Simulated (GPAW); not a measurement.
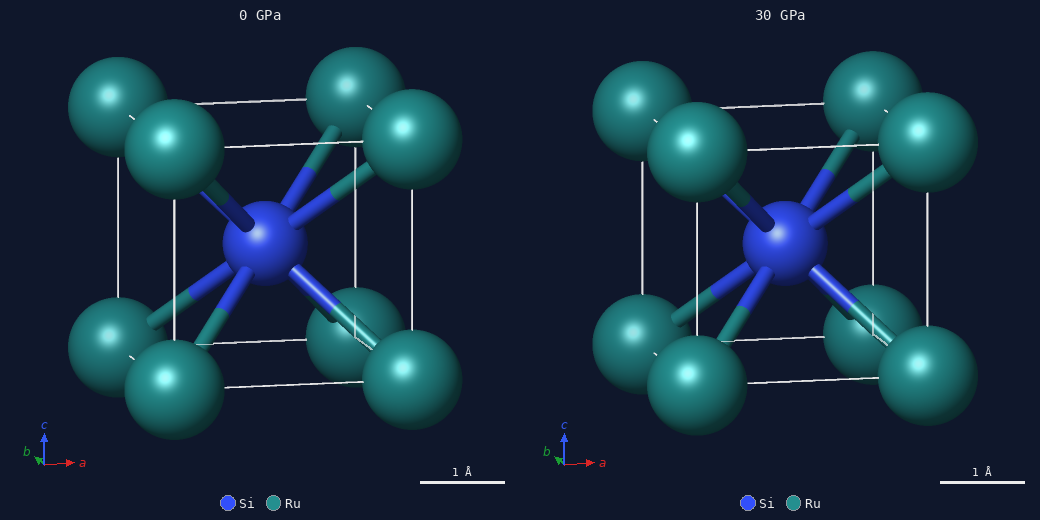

SiRu, caesium chloride (CsCl, B2) type, space group Pm-3m (No. 221), relaxed (cell and atoms) under a series of hydrostatic pressures; the conventional cell is drawn at the lowest and the highest, to one scale (sticks follow a distance rule). The start was a structure listed in the Materials Project. It needn't be the stable form of this composition.

Alike in all runs: GPAW 26.7.0; functional PBEsol; potentials PAW data sets generated in the run's folder for this functional; cutoff 600 eV; k mesh 9 × 9 × 9 on the run's cell of 2 atoms; occupations fermi-dirac, width 0.05 eV; no spin polarisation; no spin-orbit coupling.

| pressure (GPa) | volume (Å³/atom) | a (Å) |
| --- | --- | --- |
| -0.2 | 12.399 | 2.916 |
| 2.0 | ? | ? |
| 5.1 | 12.174 | 2.898 |
| 10.2 | 11.974 | 2.882 |
| 20.0 | 11.633 | 2.855 |
| 29.9 | 11.331 | 2.830 |

What equation of state do the given rows imply, and what volume does it predict for the missing row?

Answer. The fit gives V0 = 12.39 Å³/atom, B0 = 278 GPa and B0′ = 4.2, which puts the volume at 2.0 GPa at 12.30 Å³/atom. The run gave volume 12.301 Å³/atom; a 2.908 Å.

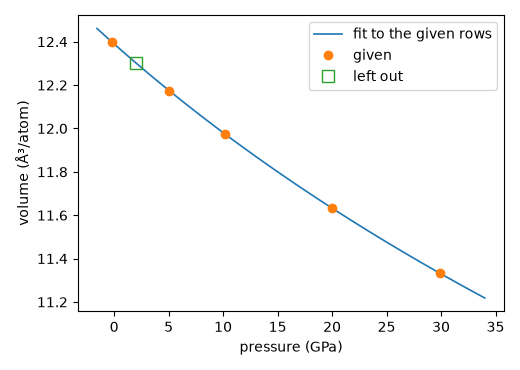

Volume against pressure, with the fit. The structure was kept in its own symmetry, so a change to another phase within this range wouldn't be seen.

Caveat: later steps reuse the first step's grids.

Time and hardware: 6 timed runs behind this (PBEsol cell relaxation; inputs of 2 atoms) took 15 to 48 s of wall time each (median 38 s), on one thread of Arm Neoverse V2. The hosts were shared with other jobs, which can slow a run.
